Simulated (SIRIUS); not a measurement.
## A series of single points on YSb

System: YSb (Fm-3m, 2 atoms in the cell).
Method: Kohn-Sham DFT of a periodic cell, PBEsol, dojo-sr-pbesol-0.4.1-standard, no spin polarisation (SIRIUS 7.12.0).

The 7 runs differ only in the geometry, by an even scaling of the cell at fixed fractional positions. The structure derives from an entry of the Crystallography Open Database.

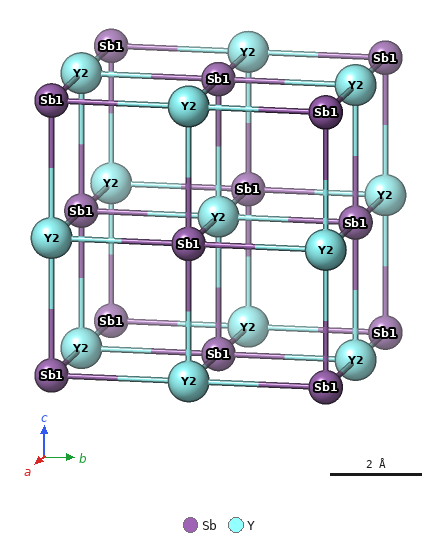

Figure 1. The structure of run 4 (ball-and-stick view of the cell 4 times as large as that of the calculation, set on its symmetry axes, seen slightly off an axis; atoms are numbered from 1 in the order of the input). An atom can appear more than once, as a periodic image.

**Input of run 4**
```
{
  "control": {
    "processing_unit": "cpu",
    "verbosity": 2,
    "num_bands_to_print": 21,
    "print_forces": true,
    "print_stress": true
  },
  "parameters": {
    "electronic_structure_method": "pseudopotential",
    "xc_functionals": ["XC_GGA_X_PBE_SOL", "XC_GGA_C_PBE_SOL"],
    "gk_cutoff": 9.0,
    "pw_cutoff": 18.0,
    "ngridk": [8, 8, 8],
    "shiftk": [0, 0, 0],
    "smearing": "fermi_dirac",
    "smearing_width": 0.0018374661,
    "num_bands": 21,
    "num_mag_dims": 0,
    "num_dft_iter": 100,
    "energy_tol": 1e-08,
    "density_tol": 1e-06
  },
  "iterative_solver": {
    "type": "davidson",
    "min_tolerance": 1e-10
  },
  "mixer": {
    "type": "anderson",
    "beta": 0.7,
    "max_history": 8
  },
  "settings": {
    "tol_ne": 1e-10,
    "pseudo_grid_cutoff": 6.5
  },
  "unit_cell": {
    "lattice_vectors": [
      [0.0, 0.707106781187, 0.707106781187],
      [0.707106781187, 0.0, 0.707106781187],
      [0.707106781187, 0.707106781187, 0.0]
    ],
    "lattice_vectors_scale": 8.2713141937,
    "atom_coordinate_units": "lattice",
    "atom_types": ["Sb", "Y"],
    "atom_files": {
      "Sb": "Sb.json",
      "Y": "Y.json"
    },
    "atoms": {
      "Sb": [
        [0.0, 0.0, 0.0]
      ],
      "Y": [
        [0.5, 0.5, 0.5]
      ]
    }
  }
}
```

Command:
```bash
upf_to_json Sb.upf
upf_to_json Y.upf
OMP_NUM_THREADS=1 sirius.scf --input=sirius.json --output=out.json --task=0
```

Lattice vectors (Å) and fractional positions of run 4:
```
   0.000000    3.095000    3.095000
   3.095000    0.000000    3.095000
   3.095000    3.095000    0.000000
Sb  0.000000  0.000000  0.000000
Y   0.500000  0.500000  0.500000
```

Run 3 has the same physical settings and fractional positions; its lattice vectors (Å) are:
```
   0.000000    3.074228    3.074228
   3.074228    0.000000    3.074228
   3.074228    3.074228    0.000000
```

**Results, with one run withheld**

```tsv
run	volume per atom (Å³)	free energy per atom, from the lowest run given (meV)	pressure (GPa)
1	27.868	4.17	1.84
2	28.461	0.00	0.37
3	29.054	?	?
4	29.647	6.70	−2.16
5	30.240	16.62	−3.24
6	30.833	30.34	−4.22
7	31.426	47.50	−5.10
```

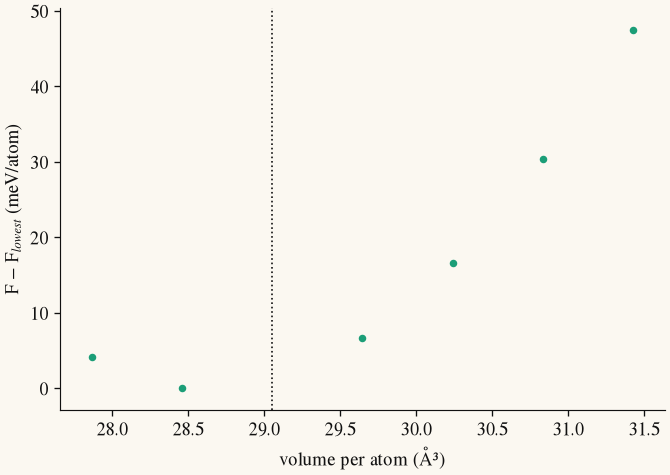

Figure 2. Free energy per atom of the runs given; the dotted line marks run 3.

Estimate the energy of run 3 from the others.

A cubic polynomial in V^(−2/3) (the Birch–Murnaghan form), fitted to the 6 runs given, misses them by under 0.01 meV per atom. With x = V^(−2/3) − 0.10427 Å⁻², it reads F = 7.4289 − 5945.8 x + 1.1558e+06 x² − 57667 x³ (meV per atom). At run 3 it gives 1.01 meV per atom, and the run itself gives 1.01. The slope of the fit gives a pressure −dF/dV of −0.93 GPa there, and the run prints −0.96 GPa. The fit has its minimum at 28.634 Å³ per atom, where V d²F/dV² gives 65.6 GPa: the bulk modulus at this level, since symmetry fixes the shape and the positions.

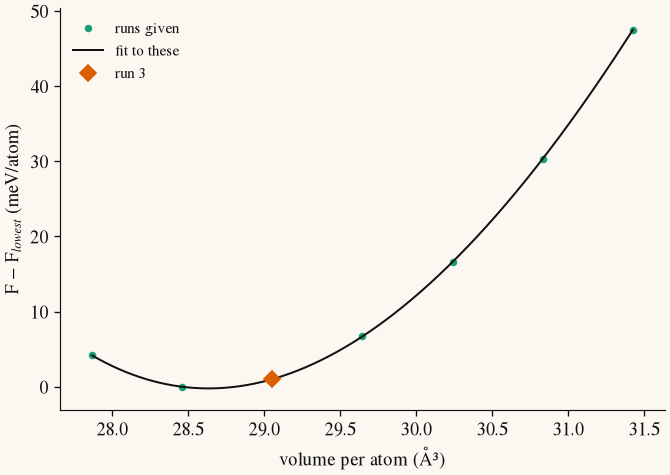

Figure 3. The fit and the withheld run.

**Some lines of the output (run 3)**
```
[...]
[find] Efermi                         :       0.38504013
[find] Total energy                   :    -131.65356687 (Ha),    -263.30713375 (Ry)
[find] Free energy (E-TS)             :    -131.65366806 (Ha),    -263.30733612 (Ry)
[find] Efermi                         :       0.38504019
[find] Total energy                   :    -131.65356689 (Ha),    -263.30713377 (Ry)
[find] Free energy (E-TS)             :    -131.65366808 (Ha),    -263.30733615 (Ry)
[find] Efermi                         :       0.38503998
[find] Total energy                   :    -131.65356689 (Ha),    -263.30713378 (Ry)
[find] Free energy (E-TS)             :    -131.65366808 (Ha),    -263.30733616 (Ry)
[find] Efermi                         :       0.38503993
[find] Free energy (E-TS)             :    -131.65366808 (Ha),    -263.30733617 (Ry)
[find] Efermi                         :       0.38503991
[find] Total energy                   :    -131.65356689 (Ha),    -263.30713379 (Ry)
[find] Efermi                         :       0.38503983
```

Timing: 7 timed runs behind this (PBEsol single point; inputs of 2 atoms) took 43 to 59 s of wall time each (median 45 s), on one thread of Intel Xeon Platinum 8488C (Sapphire Rapids). The hosts were shared, so the times are rough.
